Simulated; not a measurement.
## Geometry relaxation of CeRh3B

The run: geometry relaxation of CeRh3B (Pm-3m, 5 atoms in the cell). Method and program: DFT with r2SCAN, PAW plane waves, no spin polarisation.

The structure derives from an entry of the Crystallography Open Database. Figures and captions count atoms from 1; the log counts them from 0 in places.

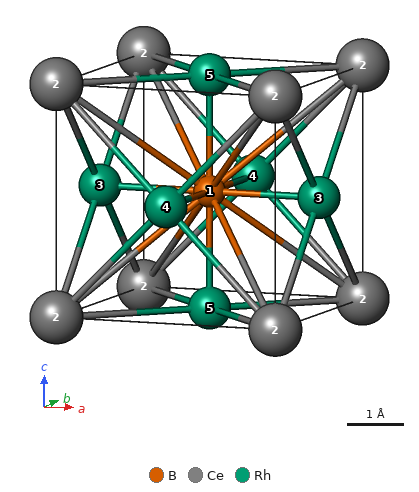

**Figure 1.** The starting structure (ball-and-stick view of the cell of the calculation, seen slightly off an axis; atoms are numbered from 1 in the order of the input).

**Input**
```yaml
crystal:
  lattice:
    - [4.228754, 0.0, 0.0]
    - [0.0, 4.228754, 0.0]
    - [0.0, 0.0, 4.228754]
  atoms:
    - { symbol: B, position: [0.5, 0.5, 0.5] }
    - { symbol: Ce, position: [0.0, 0.0, 0.0] }
    - { symbol: Rh, position: [0.0, 0.5, 0.5] }
    - { symbol: Rh, position: [0.5, 0.0, 0.5] }
    - { symbol: Rh, position: [0.5, 0.5, 0.0] }
kpoints:
  mp_grid: { grid: [6, 6, 6], shift: [0, 0, 0] }
magnetization:
  spin_polarized: false
scf:
  occupations: { method: fermi_dirac }
  lower_state_search: "off"
hamiltonian:
  pseudopotentials: { kind: paw }
  xc: r2scan
basis:
  ecutwfc: 500
  fft_grid_basis: typed
relax:
  max_steps: 40
output:
  forces: true
  stress: true
  eigenvalues: true
  bader: true
  populations: true
  elf: true
  write_potential: true
  volumetric_format: npy
  dos:
    e_range: [-12, 8]
    de: 0.05
    projected: { site_lists: { B: [B], Ce: [Ce], Rh: [Rh] } }
checkpoint:
  read: saved_state
```

Machine: 2 threads of Arm Neoverse V1, 24 GiB of memory available, shared host.

Run as:
```bash
dft run input.yaml --threads 2 --pin off --max-ram 3584MiB --backend cpu --events-out ev --progress --plain --runs-dir out
```

**The program's output**
```
Warning: output.stress: scf.convergence.dr2_threshold = 1e-7 eV (the SCF's general default) is looser than the 5e-10 eV advised for a printed stress (1e-10 eV for each atom of the cell: 5). What an SCF threshold leaves in a stress goes as its square root, and in the free energy as the threshold itself, and one threshold admits the most on a small cell: of the crystals measured, under no hybrid functional and no lock of the moments, on runs that ended without the residual-converged pass, on stresses that held no estimate of that error, the worst erred by over 100 MPa in a component at 1e-7 eV an atom and by under 5 at 1e-10. Every solve of this run answers to scf.convergence.dr2_threshold, and the tensor of one is reported: a single SCF on the reported geometry and on this run's grids (its basis.xc_grid and basis.ecutrho_ratio typed), with scf.convergence.dr2_threshold at 5e-10 eV or tighter, prints it and tightens no other solve. Else set scf.convergence.dr2_threshold to 5e-10 eV or tighter. The threshold is an SCF's pass mark: one that does not reach it within its budget of iterations ends unconverged, or closes short of it on a stop that the run arms, and scf.convergence.dr2_threshold's page says what that costs each kind of run
Ce: projections on atomic orbitals take those of the free atom [Kr 4d10] 4f1 5s2 5p6 5d1 6s2, of charge +0.00 (hamiltonian.pseudopotentials.projection_atoms); the dataset's partial waves leave at most 1.4e-5 of an orbital's norm unspanned inside its sphere
band count auto-derived: 43, from the close of a first SCF at 40 (N_el = 66.0; filled up to band 33; 40 by the electrons, moments and atoms)
Engine: dft, aarch64-unknown-linux-gnu
Pseudopotentials: kind: paw
Pseudopotential: B, paw, valence charge 3, recommended cutoff 500 eV (meta_gga), B.paw
Pseudopotential: Ce, paw, valence charge 12, recommended cutoff 500 eV (meta_gga), Ce.paw
Pseudopotential: Rh, paw, valence charge 17, recommended cutoff 500 eV (meta_gga), Rh.paw
Functional definition: r2SCAN
  parameter k0 = 0.174
  parameter k1 = 0.065
  parameter a1 = 4.9479
  exchange = r2scan_x(k0 = k0, k1 = k1, a1 = a1)
  correlation = r2scan_c
Crystal: 5 atoms, lattice volume = 75.620 Å³
Basis set: ecut = 500 eV, 1935 PW (Γ), exchange–correlation on 128×128×128 points (64 copies of the dense FFT grid, shifted against one another)
Bands: 40, of which v1, the nominal top of the filled ones, is band 33 counted from 1 (32 counted from 0)
Symmetry: 48 space group operations
Space group: Pm-3m (ITA 221), of the structure as read, at distance tolerance 4.2e-5 Å
k-points: 20 of 216
Non-local potential: B, projectors of the file, l = 0: 2, l = 1: 2, l = 2: 1
Non-local potential: Ce, projectors of the file, l = 0: 3, l = 1: 2, l = 2: 2, l = 3: 3
Non-local potential: Rh, projectors of the file, l = 0: 3, l = 1: 2, l = 2: 2, l = 3: 1
PAW form: soft (Blöchl's): semilocal exchange-correlation on the pseudo side does not see the compensation charge
PAW frozen core: B, regenerated for the run's functional (the file was generated under x = pbe(κ = 0.804, μ = 0.2195149727645171), c = pbe(β = 0.06672455060314922))
PAW frozen core: Ce, regenerated for the run's functional (the file was generated under x = pbe(κ = 0.804, μ = 0.2195149727645171), c = pbe(β = 0.06672455060314922))
PAW frozen core: Rh, regenerated for the run's functional (the file was generated under x = pbe(κ = 0.804, μ = 0.2195149727645171), c = pbe(β = 0.06672455060314922))
PAW one-centre angular grid: B, 302 points (default); XC on 160 Gauss nodes
PAW one-centre angular grid: Ce, 2702 points (default); XC on 160 Gauss nodes
PAW one-centre angular grid: Rh, 590 points (default); XC on 160 Gauss nodes
Initial density: read from a saved state, or passed on in memory by an earlier SCF of this step, an earlier step, the calling program or the single point that the run made first
Initial wavefunctions: pseudopotential atomic-orbital guess
Functional: x = r2scan, c = r2scan; τ floored in thin density (d = 2e-4 eV/Å³)
iter 1 solved again at ethr=8.52e-5 eV; its pass at ethr=3.10e-3 eV (dr2=5.62e-2 eV) is discarded
SCF iter   1: F=-25996.081714 eV  HF=-25995.620071 eV  |F-HF|=4.62e-1  |Δ(HF+E_count)|=         —  Δρ=3.34e-2  dr2=5.64e-2  dr2_τ=4.08e-2  ethr=8.52e-5  ⟨swp⟩=1.9  Hψ=4117  notcnv=0
preconditioner: auto → Kerker (q_TF=auto, 2.667 Å⁻¹)  [metal: Δε(μ)=0.123 eV  Ē_g=6.055 eV  σ=0.100 eV  W_gap=0.30  n_scr=26 (ndim 8)  ℏωp=27.0 eV  f_vac=0.003  D(μ)=3.10/eV (n_scr^D=26)]
SCF iter   2: F=-25995.963954 eV  HF=-25995.976089 eV  |F-HF|=1.21e-2  |Δ(HF+E_count)|=   3.56e-1  Δρ=2.09e-2  dr2=1.58e-1  dr2_τ=4.97e-2  ethr=8.52e-5  ⟨swp⟩=2.0  Hψ=1381  notcnv=0  recentre
SCF iter   3: F=-25995.988949 eV  HF=-25995.976859 eV  |F-HF|=1.21e-2  |Δ(HF+E_count)|=   7.70e-4  Δρ=2.04e-2  dr2=1.33e-1  dr2_τ=5.33e-2  ethr=8.52e-5  ⟨swp⟩=2.1  Hψ=1278  notcnv=0
SCF iter   4: F=-25996.102687 eV  HF=-25996.095951 eV  |F-HF|=6.74e-3  |Δ(HF+E_count)|=   1.19e-1  Δρ=4.71e-3  dr2=4.70e-3  dr2_τ=3.16e-3  ethr=8.52e-5  ⟨swp⟩=2.0  Hψ=1313  notcnv=0
SCF iter   5: F=-25996.103599 eV  HF=-25996.106990 eV  |F-HF|=3.39e-3  |Δ(HF+E_count)|=   1.10e-2  Δρ=1.85e-3  dr2=3.57e-3  dr2_τ=3.56e-5  ethr=7.12e-6  ⟨swp⟩=2.0  Hψ=1363  notcnv=0
SCF iter   6: F=-25996.106530 eV  HF=-25996.106939 eV  |F-HF|=4.09e-4  |Δ(HF+E_count)|=   5.11e-5  Δρ=6.53e-4  dr2=4.54e-4  dr2_τ=8.18e-6  ethr=5.41e-6  ⟨swp⟩=1.1  Hψ=882  notcnv=0
SCF iter   7: F=-25996.106923 eV  HF=-25996.106941 eV  |F-HF|=1.84e-5  |Δ(HF+E_count)|=   1.88e-6  Δρ=1.55e-4  dr2=2.52e-5  dr2_τ=3.83e-7  ethr=6.87e-7  ⟨swp⟩=1.2  Hψ=888  notcnv=0
SCF iter   8: F=-25996.106949 eV  HF=-25996.106951 eV  |F-HF|=2.00e-6  |Δ(HF+E_count)|=   1.04e-5  Δρ=5.98e-5  dr2=2.92e-6  dr2_τ=1.38e-8  ethr=3.81e-8  ⟨swp⟩=2.0  Hψ=1165  notcnv=0
SCF iter   9: F=-25996.106952 eV  HF=-25996.106952 eV  |F-HF|=2.49e-8  |Δ(HF+E_count)|=   3.34e-7  Δρ=7.75e-6  dr2=4.09e-8  dr2_τ=8.00e-9  ethr=1.52e-10  ⟨swp⟩=4.0  Hψ=3677  notcnv=0
SCF 1, on 40 bands, converged in 9 iterations: F = -25996.106952 eV; the run's SCF on all bands comes behind
  greatest PAW one-centre occupation: 1.001 electrons in one spin orbital (limit 2), on the Rh atom at site 3 (counted from 0), in its partial waves of l = 1
Bands: 43, of which v1, the nominal top of the filled ones, is band 33 counted from 1 (32 counted from 0)
Initial density: handed on by an earlier stage of this run
iter 1 solved again at ethr=9.94e-8 eV; its pass at ethr=3.10e-3 eV (dr2=6.56e-5 eV) is discarded
SCF iter   1: F=-25996.106958 eV  HF=-25996.106958 eV  |F-HF|=2.40e-8  |Δ(HF+E_count)|=         —  Δρ=8.00e-6  dr2=4.32e-8  dr2_τ=8.73e-9  ethr=9.94e-8  ⟨swp⟩=3.8  Hψ=5678  notcnv=0
preconditioner: auto → Kerker (q_TF=auto, 2.667 Å⁻¹)  [metal: Δε(μ)=0.096 eV  Ē_g=6.462 eV  σ=0.100 eV  W_gap=0.24  n_scr=26 (ndim 8)  ℏωp=27.0 eV  f_vac=0.002  D(μ)=3.32/eV (n_scr^D=26)]
SCF iter   2: F=-25996.106958 eV  HF=-25996.106958 eV  |F-HF|=1.65e-7  |Δ(HF+E_count)|=   2.79e-7  Δρ=1.41e-5  dr2=1.99e-7  dr2_τ=2.82e-9  ethr=6.55e-11  ⟨swp⟩=11.7  Hψ=7429  notcnv=0
SCF iter   3: F=-25996.106958 eV  HF=-25996.106958 eV  |F-HF|=6.45e-8  |Δ(HF+E_count)|=  9.09e-11  Δρ=9.40e-6  dr2=8.81e-8  dr2_τ=2.47e-9  ethr=6.55e-11  ⟨swp⟩=5.7  Hψ=5205  notcnv=0
SCF 2 converged in 3 iterations: F = -25996.106958 eV  dr2 = 8.81e-8
  greatest PAW one-centre occupation: 1.001 electrons in one spin orbital (limit 2), on the Rh atom at site 4 (counted from 0), in its partial waves of l = 1
relax step   1: F+E_penalty+E_count = -25996.10695803 eV  Δ(F+E_penalty+E_count) = +0.000e0 eV  max|allowed force component| = 5.343e-29 eV/Å  Δτ_max = 0.0000 Å  (12 SCF iters, accepted)
Initial wavefunctions: those handed on with the density
iter 1 solved again at ethr=1.33e-10 eV; its pass at ethr=3.10e-3 eV (dr2=8.78e-8 eV) is discarded
SCF iter   1: F=-25996.106958 eV  HF=-25996.106958 eV  |F-HF|=6.45e-8  |Δ(HF+E_count)|=         —  Δρ=9.40e-6  dr2=8.81e-8  dr2_τ=2.47e-9  ethr=1.33e-10  ⟨swp⟩=1.0  Hψ=2885  notcnv=0
SCF iter   2: F=-25996.106957 eV  HF=-25996.106958 eV  |F-HF|=8.12e-7  |Δ(HF+E_count)|=   4.18e-8  Δρ=2.79e-5  dr2=8.40e-7  dr2_τ=1.29e-8  ethr=1.33e-10  ⟨swp⟩=7.1  Hψ=5340  notcnv=0  recentre
SCF iter   3: F=-25996.106958 eV  HF=-25996.106958 eV  |F-HF|=6.66e-9  |Δ(HF+E_count)|=   3.84e-8  Δρ=3.24e-6  dr2=6.93e-9  dr2_τ=3.33e-10  ethr=1.33e-10  ⟨swp⟩=5.7  Hψ=5247  notcnv=0
SCF 3 converged in 3 iterations: F = -25996.106958 eV  dr2 = 6.93e-9
  greatest PAW one-centre occupation: 1.001 electrons in one spin orbital (limit 2), on the Rh atom at site 2 (counted from 0), in its partial waves of l = 1
SCF converged after 3 iterations
Free energy (F): -25996.106958 eV
Harris-Foulkes:  -25996.106958 eV  (|F-HF|=6.66e-9)
Internal energy: -25995.965323 eV  (E = F + TS)
E sigma→0 (E₀):  -25996.036140 eV
Entropy (-TS):   -0.141636 eV (-28.327 meV/atom)
Fermi energy:    18.657285 eV
--- Per-component energies (eV) ---
  E_band       = -404.574955
  E_kinetic    = 2152.535193
  E_local      = -6128.258745  (includes V_loc(G=0)·N_el)
  E_nonlocal   = 1026.502484
  E_hartree    = 2257.258942
  E_xc         = -906.085912
  E_vxc        = -1269.493905  (∫ρ·V_xc dr)
  E_paw        = -16387.499552  (= ΣΔE_a)
  E_vpaw       = -782.035650  (= ΣTr[D̂ρ^β])
  E_aug_tail   = 0.001904  (compensation charges beyond the density's cutoff)
  E_vtau       = 81.653493  (kinetic-family band-sum trace: ∫τ·v_τ [+ j·A + Jᵃ·Aᵃ] dr)
  E_ewald      = -8009.373694
  E_core_change = -1.045944  (= ΣΔE_core)
  E_smearing   = -0.141636  (= −TS)
  E_closure    = -0.000000  (closes the sum)
  Σ components = -25996.106958   (vs F -25996.106958, Δ=0.00e0)
--- Forces (eV/Å), atoms counted from 1 ---
  atom   1  B      0.00000000    -0.00000000     0.00000000
  atom   2  Ce    -0.00000000     0.00000000     0.00000000
  atom   3  Rh     0.00000000     0.00000000     0.00000000
  atom   4  Rh     0.00000000    -0.00000000     0.00000000
  atom   5  Rh     0.00000000    -0.00000000     0.00000000
  max |Σ_I F_I| component: 2.22e-28 eV/Å
--- Stress (GPa, compression-positive) ---
       -2.710080      -0.000000       0.000000
       -0.000000      -2.710080       0.000000
        0.000000       0.000000      -2.710080
  P = ⅓ Tr σ = -2.7101 GPa (-27.101 kbar)
--- Band table (eV; the first three rows and the last of 20) ---
  k-point 0: bands = ["-61.9739", "-61.9410", "-61.9410", "-29.3403", "-29.3403", "-29.3403", "-28.9646", "-28.9646", "-28.9646", "-28.9619", "-28.9619", "-28.9619", "-17.1623", "0.5273", "0.5273", "0.5273", "7.9202", "13.6680", "13.7137", "13.7137", "13.8768", "13.8768", "13.8768", "16.3203", "16.3203", "16.3203", "16.9980", "16.9980", "17.6065", "17.6065", "17.6065", "18.4684", "18.6032", "18.6032", "18.6032", "18.8404", "18.8404", "18.8404", "19.0929", "19.2713", "19.2713", "19.2713", "22.0307"]
  k-point 1: bands = ["-61.9719", "-61.9429", "-61.9409", "-29.3372", "-29.3372", "-29.3342", "-28.9719", "-28.9668", "-28.9668", "-28.9628", "-28.9628", "-28.9623", "-17.1558", "0.4352", "0.5175", "0.5175", "8.1423", "13.8874", "13.9384", "13.9776", "14.0024", "14.0024", "14.0383", "15.7134", "16.1545", "16.3972", "16.3972", "16.9722", "16.9722", "16.9773", "17.8248", "18.2085", "18.6037", "18.8665", "18.8665", "18.9396", "19.0511", "19.0511", "19.1335", "19.3222", "19.5347", "19.5347", "21.9005"]
  k-point 2: bands = ["-61.9669", "-61.9479", "-61.9409", "-29.3307", "-29.3307", "-29.3211", "-28.9872", "-28.9731", "-28.9731", "-28.9633", "-28.9630", "-28.9630", "-17.1427", "0.2586", "0.4979", "0.4979", "8.6817", "13.9586", "14.2335", "14.3212", "14.3212", "14.5118", "14.5172", "14.8190", "15.7768", "16.0275", "16.0275", "16.7745", "16.7745", "16.8530", "17.3606", "17.6969", "18.6048", "19.0185", "19.0185", "19.0732", "19.1583", "19.1583", "19.2067", "19.3203", "20.0975", "20.0975", "21.6058"]
  k-point 19: bands = ["-61.9519", "-61.9519", "-61.9519", "-29.4897", "-29.2246", "-29.2246", "-29.0574", "-29.0574", "-29.0574", "-28.8986", "-28.8986", "-28.8986", "-17.1269", "0.3544", "0.3544", "0.3544", "11.7724", "11.7724", "11.7724", "11.9263", "14.8524", "15.1817", "15.1817", "15.1817", "15.8455", "15.8455", "15.8455", "16.7806", "16.7806", "18.3811", "18.3811", "18.3811", "18.9383", "18.9383", "18.9383", "18.9485", "18.9485", "18.9485", "19.1101", "20.4480", "20.4480", "20.4480", "21.2674"]
--- Relaxed structure (1 steps of the walk, 1 accepted, 0 SCFs on fresh bases) ---
  F+E_penalty+E_count = -25996.10695803 eV   max|allowed force component| = 5.343e-29 eV/Å
  atoms:
    - { symbol: B, position: [0.5, 0.5, 0.5] }
    - { symbol: Ce, position: [0.0, 0.0, 0.0] }
    - { symbol: Rh, position: [0.0, 0.5, 0.5] }
    - { symbol: Rh, position: [0.5, 0.0, 0.5] }
    - { symbol: Rh, position: [0.5, 0.5, 0.0] }
--- Löwdin populations: 5 sites ---
  site symbol       q [e]
     0      B      3.6429
     1     Ce     11.9612
     2     Rh     16.7356
     3     Rh     16.7356
     4     Rh     16.7356
  spilling = 0.002865 (of n_electrons = 66.000000)
--- Bader charges: 5 sites ---
  site symbol  charge [e]  shift [e]
     0      B     -0.0896     0.0116
     1     Ce      1.5577     0.0000
     2     Rh     -0.4894     0.0039
     3     Rh     -0.4894     0.0039
     4     Rh     -0.4894     0.0039
  estimated error of the sums over rays = 6.5e-4 e
```

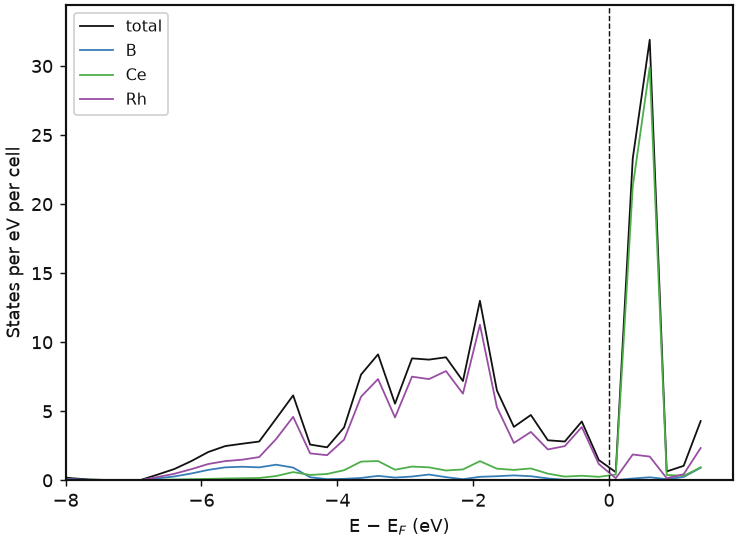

**Figure 2.** Density of states (projected on Löwdin-orthogonalised atomic shells), with energies from the Fermi level. There are states at the Fermi level: a metal at this level of theory. The curves stop near 1.3 eV above the Fermi level, where the computed bands end.

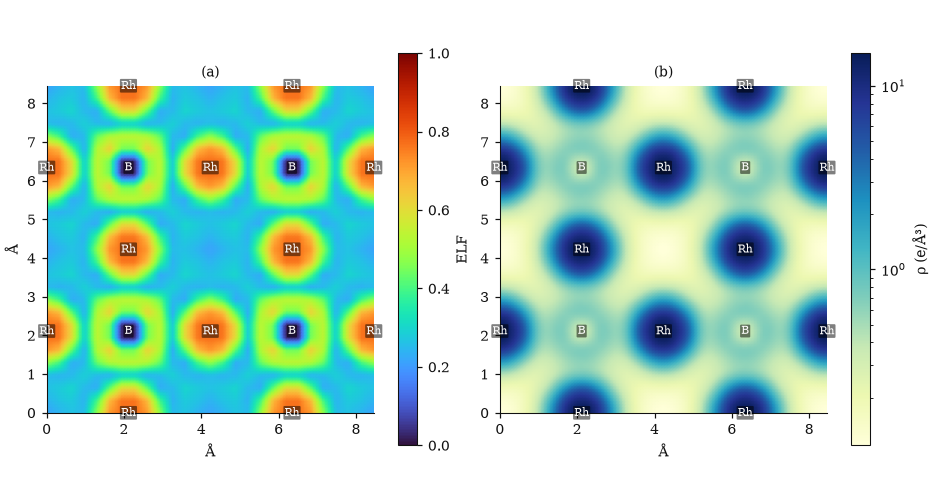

**Figure 3.** (a) electron localisation function; (b) valence pseudo-density on the plane of lattice vectors 1 and 3 of the input at fractional height 0.500 along vector 2, 2 × 2 cells, interpolated from points about 0.3 Å apart. The plane passes within 0.2 Å of B and Rh sites. The density in this plane falls to 0.11 e/Å³ at its lowest. The fields are smooth PAW fields, not the true ones close to the nuclei.

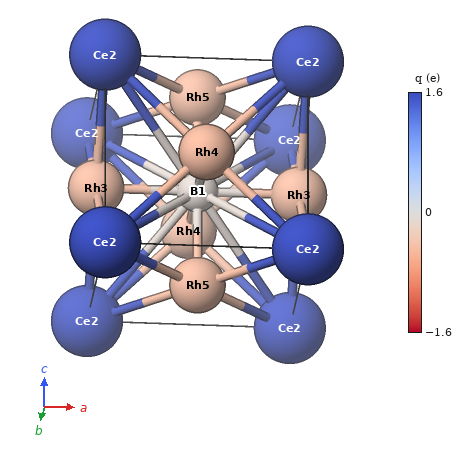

**Figure 4.** Bader charges, as the colour of each atom (ball-and-stick view of the cell of the calculation, seen at an oblique angle; atoms are numbered from 1 in the order of the input). By element: B −0.09, Ce +1.56 and Rh −0.49 e.

**Key numbers**

```json
{"quantity": "outcome", "value": "converged"}
{"quantity": "space group (tolerance 0.01 Å)", "value": "Pm-3m (221)"}
{"quantity": "electrons treated", "value": "66"}
{"quantity": "free energy", "value": "−25996.1070 eV"}
{"quantity": "Fermi energy", "value": "18.657 eV"}
{"quantity": "pressure", "value": "−2.71 GPa"}
{"quantity": "final volume", "value": "75.62 Å³"}
{"quantity": "electronic character", "value": "metal"}
{"quantity": "largest force (length of the vector)", "value": "under 0.001 eV/Å"}
{"quantity": "wall time", "value": "35 s (CPU time 70 s)"}
{"quantity": "peak memory", "value": "0.58 GiB"}
```

**Notes**

The input already met the tolerances, so nothing moved. The program warns: the SCF threshold is looser than advised for the printed stress. The f shell of Ce is treated without spin polarisation, U or localised f states, so volume, moduli and energies can differ much from those of the real material.

**Remarks**

The program warns: the SCF threshold is looser than advised for the printed stress. The f shell of Ce is treated without spin polarisation, U or localised f states, so volume, moduli and energies can differ much from those of the real material.
